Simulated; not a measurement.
**Ga3Se: density, localisation and related maps**

The calculation's input:

```
crystal:
  lattice:
    - [4.432465, 0.0, 0.0]
    - [0.0, 4.432465, 0.0]
    - [0.0, 0.0, 4.432465]
  atoms:
    - { symbol: Ga, position: [0.0, 0.5, 0.5] }
    - { symbol: Ga, position: [0.5, 0.0, 0.5] }
    - { symbol: Ga, position: [0.5, 0.5, 0.0] }
    - { symbol: Se, position: [0.0, 0.0, 0.0] }
basis:
  ecutwfc: 420
kpoints:
  mp_grid: { grid: [16, 16, 16] }
hamiltonian:
  xc: pbesol
scf:
  occupations: { method: gaussian, width: 0.1 }
output:
  forces: true
  stress: true
  eigenvalues: true
  write_density: true
  write_potential: true
  elf: true
  volumetric_format: npy
```

Run with:

```sh
dft run input.yaml --threads 1 --pin off --max-ram 2560MiB --backend cpu --events-out ev --progress --plain --runs-dir out
```

Below, planes, directions and counts refer to the conventional cell (a = 4.43 Å, b = 4.43 Å, c = 4.43 Å, α = 90.00°, β = 90.00°, γ = 90.00°).

Space group Pm-3m; a cell that goes back to a database of computed crystals (as listed there, or changed since), not necessarily the ambient phase; computed pressure about −4 GPa in this cell; computed without spin polarisation.

Method: DFT PBEsol, scalar-relativistic, plane waves, PAW.

The density is the valence pseudo-density of a PAW calculation; it isn't the true density close to the nuclei.

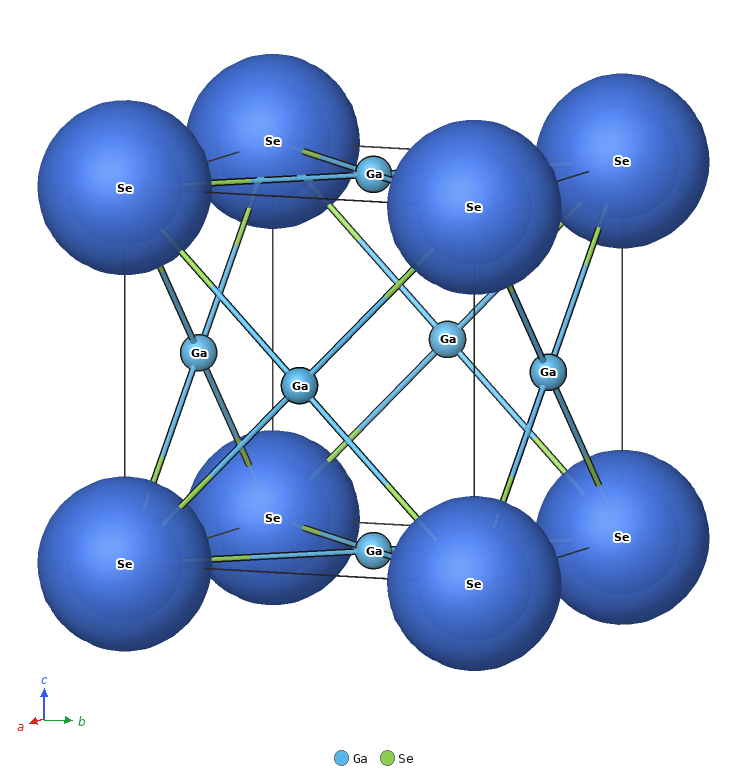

Figure 1. Isosurface of the electron localisation function at 0.75 (blue), seen slightly off an axis. Only the valence region is drawn (cores and ρ < 0.01 e/Å³ removed). Sticks mark near contacts.

Question: What do the ELF domains correspond to?

Answer: The surface consists of one region wrapped around Se (its valence shell), counted in one cell of 4 atoms. Regions shared between cells count once.


Ga–Se (3.13 Å): the ELF is about 0.25 at the midpoint.

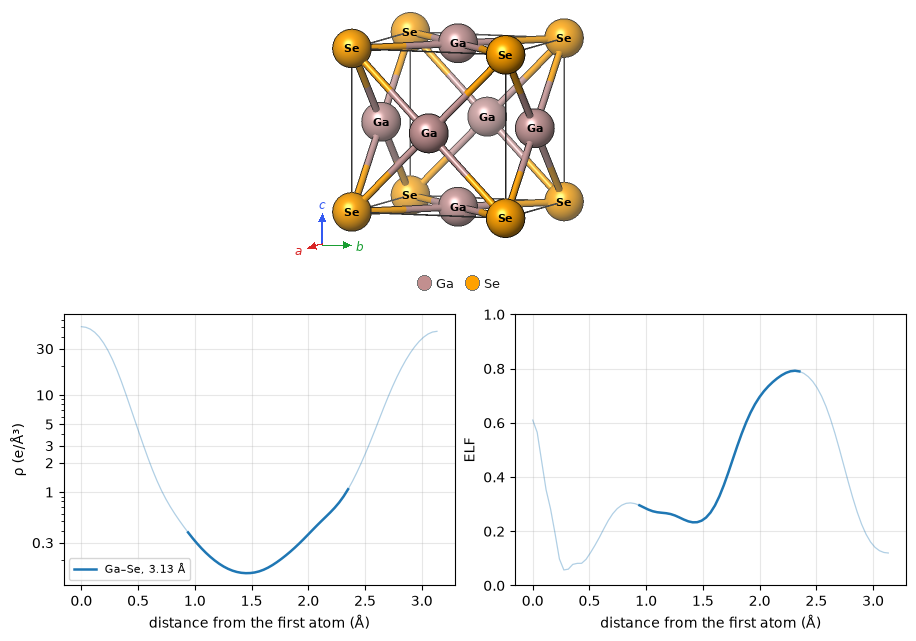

Figure 2. Valence charge density (pseudo) and electron localisation function along straight lines between neighbouring atoms. Thin, pale parts lie inside the atomic spheres. The structure is drawn too.

Question: What can be read from the curves?

Answer: Ga–Se (3.13 Å): ρ is about 0.15 e/Å³ halfway; the ELF is about 0.25 at the midpoint.

Question: Metal or insulator at this level of theory?

Answer: It is metallic or semimetallic at this level of theory: no gap opens.

The PBEsol single point behind this (4 atoms in its input) needed 31 s (wall time) on one thread of Arm Neoverse V2, with a peak memory of 0.56 GiB. The host was shared, and the program was a development build.
